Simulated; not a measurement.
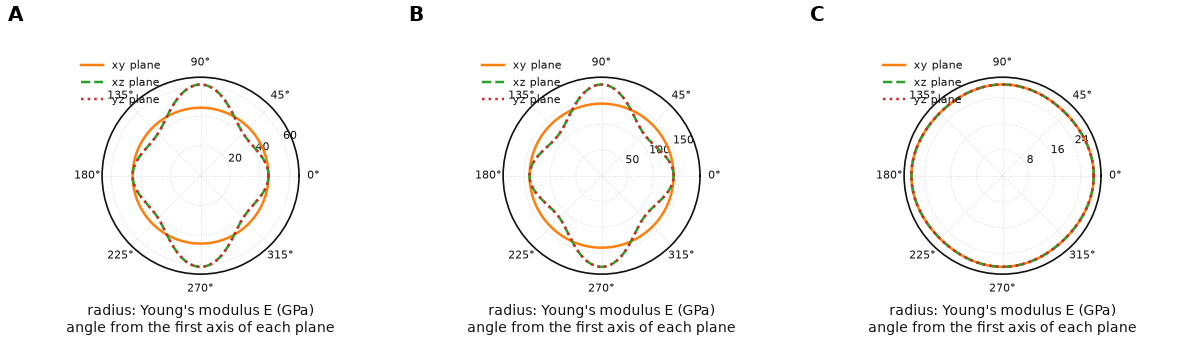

Each panel shows the Young's modulus as a function of direction in the xy, xz and yz planes for one of these solids: AgI, Fm-3m (No. 225), 29.3 Å³/atom; CdS, P6_3mc (No. 186), 25.1 Å³/atom; GaP, P6_3mc (No. 186), 20.2 Å³/atom.

Calculation: plane-wave DFT, no spin polarisation; elastic constants in Voigt order on the axes of the given cell. Level: PBE.

Question: Match the panels to the solids.

Answer: A is CdS (E along x, y, z: 45.7, 45.7, 61.3 GPa); B is GaP (E along x, y, z: 140, 140, 177 GPa); C is AgI (E along x, y, z: 28, 28, 28 GPa).

Timing: 3 timed runs behind this (PBE elastic-constant) took 17 s to 2.4 min of wall time each, on 1 to 2 threads of AMD EPYC 9B14 (Zen 4) or Arm Neoverse V1. Shared hosts; development build.
